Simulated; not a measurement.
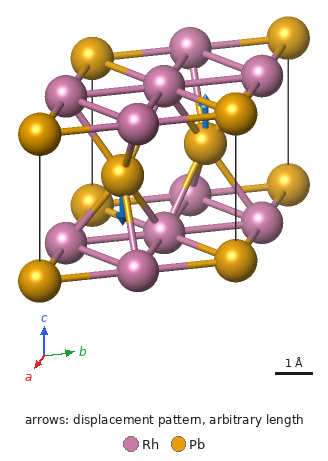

Normal modes of a crystal of RhPb, space group P6/mmm (No. 191), at the zone centre. The optical levels lie at 77i, 57, 75 (×2), 103 (×2), 116 (×2), 126 (×2), 139, 197 (×2), 198, 230 cm⁻¹. One mode is drawn. Displacements are drawn as blue arrows; their common scale and sign are arbitrary. The picture is a ball-and-stick view of the cell of the calculation, seen from a free direction.

These are results of DFT LDA, scalar-relativistic, plane waves, PAW, not measurements. (plane-wave cutoff 420 eV; k-point mesh 6 × 6 × 8; occupations fermi dirac; smearing width 0.15 eV; no spin polarisation)

The frequencies depend somewhat on the k-mesh and the smearing.

Question: To which level does it belong?

Answer: The level at 139 cm⁻¹. This is the B₁g mode, optical level 7 of 10, counted from below (1 lower level is imaginary, so the structure is unstable), silent by symmetry (neither infrared- nor Raman-active). The Rh and Pb (1a) atoms stay at rest; all motion is along c; atoms of one kind move against one another, with no net shift of their sublattice.

Cost: the LDA phonon run behind this took 4.1 min of wall time on 2 threads of Arm Neoverse V2, with a peak memory of 1.5 GiB. The command was `dft run input.yaml --threads 2 --pin off --max-ram 6144MiB --backend cpu --events-out ev --progress --plain --runs-dir out`. The host was shared, and the program was a development build.
